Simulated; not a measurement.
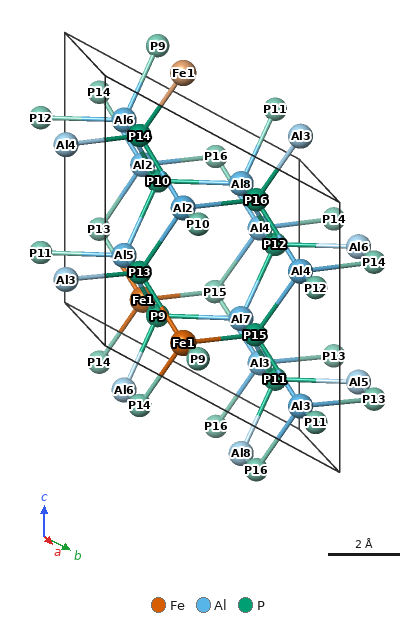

The structure as given in the input (ball-and-stick view of the cell of the calculation, seen slightly off an axis; neighbours outside the cell are drawn fainter; atoms are numbered from 1 in the order of the input). Near neighbours in the crystal (not all of them lie inside the picture): Fe has 4 P at 2.34 to 2.35 Å; Al has 4 P at 2.38 to 2.40 Å; P has 3 Al at 2.39 to 2.40 Å and 1 Fe at 2.34 to 2.35 Å; P has 4 Al at 2.38 to 2.40 Å.

## Al7FeP8: a changed input and its effect

System: Al7FeP8 (defect cell, 16 atoms in the cell, total charge +1).
Method of run 1: DFT PBE, scalar-relativistic, plane waves, PAW, spin-polarised.

The structure derives from a Materials Project entry. Text and figures count atoms from 1; the logs count them from 0 in places.

**Input, run 1**
```yaml
crystal:
  lattice:
    - [0.0, 0.0, 6.380724863]
    - [-7.7753500414, -1.0e-10, 0.0]
    - [3.8876750208, -6.7336506592, 0.0]
  atoms:
    - { symbol: Fe, position: [0.0009541394, 0.3333333333, 0.1666666667], spin: 4.0 }
    - { symbol: Al, position: [-0.0001483189, 0.3329770586, 0.6664885293] }
    - { symbol: Al, position: [-0.0001483189, 0.8335114707, 0.1670229414] }
    - { symbol: Al, position: [-0.0001483189, 0.8335114707, 0.6664885293] }
    - { symbol: Al, position: [0.5005337703, 0.1672041047, 0.3327958953] }
    - { symbol: Al, position: [0.5005337703, 0.1672041047, 0.8344082093] }
    - { symbol: Al, position: [0.5005337703, 0.6655917907, 0.3327958953] }
    - { symbol: Al, position: [0.4996356827, 0.6666666667, 0.8333333333] }
    - { symbol: P, position: [0.3676588109, 0.3333333333, 0.1666666667] }
    - { symbol: P, position: [0.3753767338, 0.3330757534, 0.6665378767] }
    - { symbol: P, position: [0.3753767338, 0.8334621233, 0.1669242466] }
    - { symbol: P, position: [0.3753767338, 0.8334621233, 0.6665378767] }
    - { symbol: P, position: [0.8765735856, 0.1690697753, 0.3309302247] }
    - { symbol: P, position: [0.8765735856, 0.1690697753, 0.8381395506] }
    - { symbol: P, position: [0.8765735856, 0.6618604494, 0.3309302247] }
    - { symbol: P, position: [0.8747440548, 0.6666666667, 0.8333333333] }
  host:
    lattice:
      - [3.8876750207, 0.0, 0.0]
      - [-1.9438375104, 3.3668253296, 0.0]
      - [0.0, 0.0, 6.380724863]
    atoms:
      - { symbol: Al, position: [0.3333333333, 0.6666666667, 4.36914e-05] }
      - { symbol: Al, position: [0.6666666667, 0.3333333333, 0.5000436914] }
      - { symbol: P, position: [0.3333333333, 0.6666666667, 0.3749563086] }
      - { symbol: P, position: [0.6666666667, 0.3333333333, 0.8749563086] }
total_charge: 1
basis:
  ecutwfc: 420
  xc_grid: 2
kpoints:
  mp_grid: { grid: [3, 3, 3], shift: [0.0, 0.0, 0.0] }
hamiltonian:
  xc: pbe
scf:
  occupations: { method: gaussian, width: 0.01 }
output:
  forces: true
  stress: false
  eigenvalues: true
  populations: true
  charged_corrections:
    defect_position: [4.369e-05, 0.33333333, 0.16666667]
    epsilon: [[10.2218, 0.0, 0.0], [0.0, 10.2218, 0.0], [0.0, 0.0, 10.9909]]
  write_density: true
  write_potential: true
  elf: true
  volumetric_format: npy
magnetization:
  spin_polarized: true
relax:
  adjacent_minimum: "off"
  f_tol: 0.025
  max_steps: 45
```

Launched with:
```bash
dft run input.yaml --threads 4 --pin off --max-ram 8192MiB --backend cpu --events-out ev --progress --plain --runs-dir out
```

Hardware: 4 threads of Arm Neoverse V1, 24 GiB of memory available, shared host.

**Output, shortened to warnings, some set-up lines, iterations and results (run 1)**
```
Basis set: ecut = 420 eV, 6459 PW (Γ), exchange–correlation on 90×108×108 points (8 copies of the dense FFT grid, shifted against one another)
Symmetry: 6 space group operations
k-points: 7 of 27 (time reversal used)
Initial density: superposition of atomic densities (chi_scale 0.1, normalization cell)
[...]
SCF iter   1: F=—  HF=-14303.595915 eV  |F-HF|=—  |Δ(HF+E_count)|=         —  Δρ=2.89e-2 (↑2.47e-2 ↓2.89e-2)  dr2=1.29e1  dr2_m=1.01e-1  M=4.000 μB ∫|m|=4.104 μB  β_m=0.30  …
SCF iter   2: F=—  HF=-14302.412047 eV  |F-HF|=—  |Δ(HF+E_count)|=    1.18e0  Δρ=1.73e-2 (↑1.61e-2 ↓1.73e-2)  dr2=4.90e0  dr2_m=5.50e-2  M=4.000 μB ∫|m|=4.147 μB  β_m=0.47  …
SCF iter   3: F=—  HF=-14301.401390 eV  |F-HF|=—  |Δ(HF+E_count)|=    1.01e0  Δρ=1.33e-2 (↑8.17e-3 ↓1.33e-2)  dr2=1.62e0  dr2_m=4.19e-2  M=4.000 μB ∫|m|=4.127 μB  β_m=0.45  …
SCF iter   4: F=—  HF=-14301.360951 eV  |F-HF|=—  |Δ(HF+E_count)|=   4.04e-2  Δρ=4.36e-3 (↑4.36e-3 ↓2.98e-3)  dr2=8.68e-2  dr2_m=1.98e-2  M=4.000 μB ∫|m|=4.148 μB  β_m=0.73  …
SCF iter   5: F=—  HF=-14301.390441 eV  |F-HF|=—  |Δ(HF+E_count)|=         —  Δρ=1.15e-3 (↑4.74e-4 ↓1.15e-3)  dr2=7.68e-3  dr2_m=1.18e-3  M=4.000 μB ∫|m|=4.126 μB  β_m=0.73  …
[... 24 lines ...]
relax step   3: F+E_penalty+E_count = -14301.44541668 eV  Δ(F+E_penalty+E_count) = -6.956e-3 eV  max|allowed force component| = 1.588e-2 eV/Å  Δτ_max = 0.0178 Å  (7 SCF …
SCF iter   1: F=—  HF=-14301.445417 eV  |F-HF|=—  |Δ(HF+E_count)|=         —  Δρ=1.74e-6 (↑1.19e-6 ↓1.74e-6)  dr2=3.93e-8  dr2_m=1.41e-9  M=4.000 μB ∫|m|=4.094 μB  β_m=0.65  …
SCF iter   2: F=-14301.445417 eV  HF=-14301.445417 eV  |F-HF|=3.02e-9  |Δ(HF+E_count)|=   4.51e-9  Δρ=1.30e-6 (↑1.30e-6 ↓1.01e-6)  dr2=7.17e-9  dr2_m=2.83e-9  M=4.000 μB …
SCF 4 converged in 2 iterations: F = -14301.445417 eV  dr2 = 7.17e-9
relax step   4: F+E_penalty+E_count = -14301.44541727 eV  Δ(F+E_penalty+E_count) = -5.931e-7 eV  max|allowed force component| = 1.587e-2 eV/Å  Δτ_max = 0.0000 Å  (2 SCF …
SCF converged after 2 iterations
Magnetization: 4.0000 μB (40.0000 up, 36.0000 down)
Absolute magnetization: 4.0976 μB (∫|ρ↑−ρ↓|, with the PAW one-centre terms)
Spin contamination: 0.1938 ħ² per cell (⟨S²⟩ above its minimum at these occupations)
Per-site moments (μB) at R_I (Å): [(2.9985144250632723, 0.9505317013686049), (0.018532613703953732, 0.9767346877264335), (0.018532613703953524, 0.9767346877264342), (0.018532613703953642, 0.9767346877264348), (0.01924021184007147, 0.97793054919027), (0.019240211840071395, 0.97793054919027), …
Free energy (F): -14301.445417 eV
Harris-Foulkes:  -14301.445417 eV  (|F-HF|=3.02e-9)
Internal energy: -14301.444651 eV  (E = F + TS)
E sigma→0 (E₀):  -14301.445034 eV
Entropy (-TS):   -0.000767 eV (-0.048 meV/atom)
Fermi energy:    5.224341 eV
--- Per-component energies (eV) ---
  E_band       = -406.247585
  E_kinetic    = 1049.253286
  E_local      = -4991.166701  (includes V_loc(G=0)·N_el)
  E_nonlocal   = 563.718919
  E_hartree    = 2090.009201
  E_xc         = -874.300218
  E_vxc        = -822.214234  (∫ρ·V_xc dr)
  E_paw        = -9193.422028  (= ΣΔE_a)
  E_vpaw       = -385.861136  (= ΣTr[D̂ρ^β])
  E_aug_tail   = 0.000888  (compensation charges beyond the density's cutoff)
  E_ewald      = -2945.537998
  E_smearing   = -0.000767  (= −TS)
  E_closure    = -0.000000  (closes the sum)
  E_deformation_potential = 12.028274  (in the stress; not in F)
  Σ components = -14301.445417   (vs F -14301.445417, Δ=0.00e0)
--- Forces (eV/Å), atoms counted from 1 ---
  atom   1  Fe     0.00000000    -0.00000000    -0.00837650
  atom   2  Al     0.00404408     0.00233485    -0.00301317
  atom   3  Al     0.00000000    -0.00466971    -0.00301317
  atom   4  Al    -0.00404408     0.00233485    -0.00301317
  atom   5  Al     0.00613763    -0.00354356     0.00742884
  atom   6  Al    -0.00000000     0.00708713     0.00742884
  atom   7  Al    -0.00613763    -0.00354356     0.00742884
  atom   8  Al     0.00000000     0.00000000     0.00745734
  atom   9  P      0.00000000    -0.00000000    -0.00670354
  atom  10  P      0.00119549     0.00069021     0.00276597
  atom  11  P      0.00000000    -0.00138043     0.00276597
  atom  12  P     -0.00119549     0.00069021     0.00276597
  atom  13  P     -0.01116590     0.00644664     0.00065152
[...]
```

The input of run 2 differs as follows (lines with − go, lines with + come):
```diff
-    - { symbol: Fe, position: [0.0009541394, 0.3333333333, 0.1666666667], spin: 4.0 }
+    - { symbol: Fe, position: [0.0009541394, 0.3333333333, 0.1666666667], spin: 1.0 }
-total_charge: 1
```

How does run 2 compare with run 1?

The total energies belong to different systems, so their difference says nothing on which is more stable or more accurate. The net moment of the cell goes from 4.00 to 4.85 μB. A charged cell is computed with a uniform neutralising background, so its energy and pressure depend on the cell and aren't those of a real crystal. The SCF takes 21 iterations over all geometry steps against 26. On the same kind of shared host run 2 took about 0.68 times as long.

**Output, shortened to warnings, some set-up lines, iterations and results (run 2)**
```
Basis set: ecut = 420 eV, 6459 PW (Γ), exchange–correlation on 90×108×108 points (8 copies of the dense FFT grid, shifted against one another)
Symmetry: 6 space group operations
k-points: 7 of 27 (time reversal used)
Initial density: superposition of atomic densities (chi_scale 0.1, normalization cell)
[...]
SCF iter   1: F=—  HF=-14296.951494 eV  |F-HF|=—  |Δ(HF+E_count)|=         —  Δρ=2.73e-2 (↑2.37e-2 ↓2.73e-2)  dr2=9.20e0  dr2_m=1.84e-1  M=1.450 μB ∫|m|=1.484 μB  β_m=0.30  …
SCF iter   2: F=—  HF=-14295.745010 eV  |F-HF|=—  |Δ(HF+E_count)|=    1.21e0  Δρ=1.85e-2 (↑1.84e-2 ↓1.85e-2)  dr2=4.52e0  dr2_m=1.41e-1  M=1.444 μB ∫|m|=1.515 μB  β_m=0.60  …
SCF iter   3: F=—  HF=-14296.067835 eV  |F-HF|=—  |Δ(HF+E_count)|=   3.23e-1  Δρ=1.65e-2 (↑1.54e-2 ↓1.65e-2)  dr2=2.41e0  dr2_m=4.02e-3  M=1.443 μB ∫|m|=1.688 μB  β_m=0.49  …
SCF iter   4: F=—  HF=-14295.628949 eV  |F-HF|=—  |Δ(HF+E_count)|=   4.39e-1  Δρ=4.91e-3 (↑4.91e-3 ↓2.41e-3)  dr2=1.84e-1  dr2_m=1.64e-2  M=1.389 μB ∫|m|=1.760 μB  β_m=0.61  …
SCF iter   5: F=—  HF=-14296.047534 eV  |F-HF|=—  |Δ(HF+E_count)|=         —  Δρ=2.58e-2 (↑2.52e-2 ↓2.58e-2)  dr2=1.60e-1  dr2_m=1.85e0  M=3.122 μB ∫|m|=3.262 μB  β_m=1.00  …
[... 15 lines ...]
SCF iter   2: F=—  HF=-14296.091942 eV  |F-HF|=—  |Δ(HF+E_count)|=   7.36e-8  Δρ=4.34e-6 (↑4.34e-6 ↓3.46e-6)  dr2=1.74e-8  dr2_m=3.67e-8  M=4.852 μB ∫|m|=4.861 μB  β_m=0.65  …
SCF iter   3: F=—  HF=-14296.091942 eV  |F-HF|=—  |Δ(HF+E_count)|=   5.70e-9  Δρ=1.90e-6 (↑1.06e-6 ↓1.90e-6)  dr2=2.28e-8  dr2_m=1.08e-9  M=4.852 μB ∫|m|=4.861 μB  β_m=0.60  …
SCF iter   4: F=-14296.091942 eV  HF=-14296.091942 eV  |F-HF|=2.56e-8  |Δ(HF+E_count)|=   6.98e-9  Δρ=2.16e-6 (↑2.41e-7 ↓2.16e-6)  dr2=2.85e-8  dr2_m=3.62e-9  M=4.852 μB …
SCF 2 converged in 4 iterations: F = -14296.091942 eV  dr2 = 2.85e-8
relax step   2: F+E_penalty+E_count = -14296.09194181 eV  Δ(F+E_penalty+E_count) = -1.256e-6 eV  max|allowed force component| = 6.811e-3 eV/Å  Δτ_max = 0.0000 Å  (4 SCF …
SCF converged after 4 iterations
Magnetization: 4.8519 μB (40.9259 up, 36.0741 down)
Absolute magnetization: 4.8609 μB (∫|ρ↑−ρ↓|, with the PAW one-centre terms)
Spin contamination: 0.0370 ħ² per cell (⟨S²⟩ above its minimum at these occupations)
Per-site moments (μB) at R_I (Å): [(3.261185131043973, 0.9651846661125479), (0.022574756515397438, 0.983622458660574), (0.022574756515397334, 0.9836224586605746), (0.022574756515397466, 0.9836224586605752), (0.02055298631267335, 0.98380829958361), (0.020552986312673275, 0.98380829958361), …
Free energy (F): -14296.091942 eV
Harris-Foulkes:  -14296.091942 eV  (|F-HF|=2.56e-8)
Internal energy: -14296.091335 eV  (E = F + TS)
E sigma→0 (E₀):  -14296.091638 eV
Entropy (-TS):   -0.000607 eV (-0.038 meV/atom)
Fermi energy:    5.564306 eV
--- Per-component energies (eV) ---
  E_band       = -397.402426
  E_kinetic    = 1062.354335
  E_local      = -4967.979088  (includes V_loc(G=0)·N_el)
  E_nonlocal   = 568.243132
  E_hartree    = 2081.497483
  E_xc         = -884.399359
  E_vxc        = -835.305162  (∫ρ·V_xc dr)
  E_paw        = -9195.135975  (= ΣΔE_a)
  E_vpaw       = -387.725394  (= ΣTr[D̂ρ^β])
  E_aug_tail   = 0.000895  (compensation charges beyond the density's cutoff)
  E_ewald      = -2960.672757
  E_smearing   = -0.000607  (= −TS)
  E_closure    = -0.000000  (closes the sum)
  Σ components = -14296.091942   (vs F -14296.091942, Δ=0.00e0)
--- Forces (eV/Å), atoms counted from 1 ---
  atom   1  Fe    -0.00000000    -0.00000000     0.00344761
  atom   2  Al     0.00067370     0.00038896    -0.00260381
  atom   3  Al     0.00000000    -0.00077792    -0.00260381
  atom   4  Al    -0.00067370     0.00038896    -0.00260381
  atom   5  Al     0.00226502    -0.00130771     0.00399625
  atom   6  Al    -0.00000000     0.00261541     0.00399625
  atom   7  Al    -0.00226502    -0.00130771     0.00399625
  atom   8  Al     0.00000000     0.00000000    -0.00065969
  atom   9  P     -0.00000000    -0.00000000     0.00154548
  atom  10  P     -0.00021194    -0.00012236     0.00009607
  atom  11  P     -0.00000000     0.00024472     0.00009607
  atom  12  P      0.00021194    -0.00012236     0.00009607
  atom  13  P      0.00197701    -0.00114143    -0.00520892
  atom  14  P     -0.00000000     0.00228285    -0.00520892
[...]
```

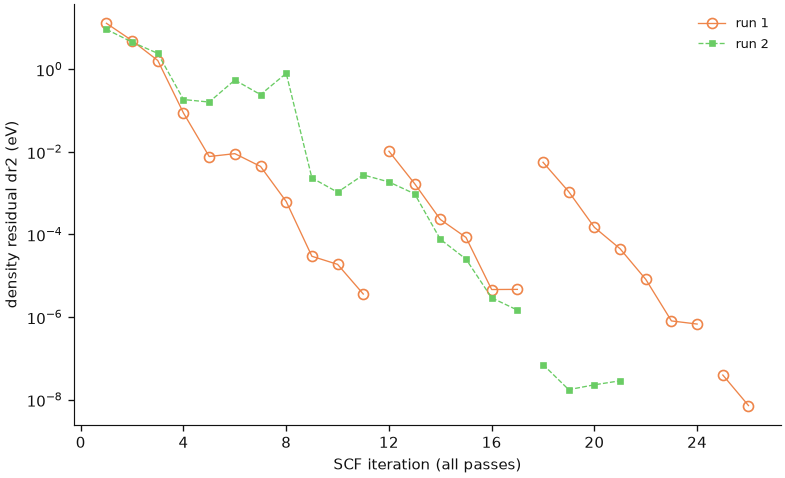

Convergence of the two runs: density residual dr2 against the SCF iteration. A break in a curve parts two SCF passes. Run 1 takes 26 iterations in all, and run 2 takes 21.

**The two runs side by side**

| quantity | run 1 | run 2 |
| --- | --- | --- |
| outcome | converged | converged |
| free energy per atom (eV) | −893.8403 | −893.5057 |
| gap on the mesh (eV) | 0.00 | 0.00 |
| net moment of the cell (μB) | 4.00 | 4.85 |
| absolute moment of the cell (μB) | 4.10 | 4.86 |
| largest force (eV/Å) | 0.016 | 0.007 |
| SCF iterations | 26 | 21 |
| irreducible k-points | 7 | 7 |
| wall time (shared host) | 46 s | 31 s |
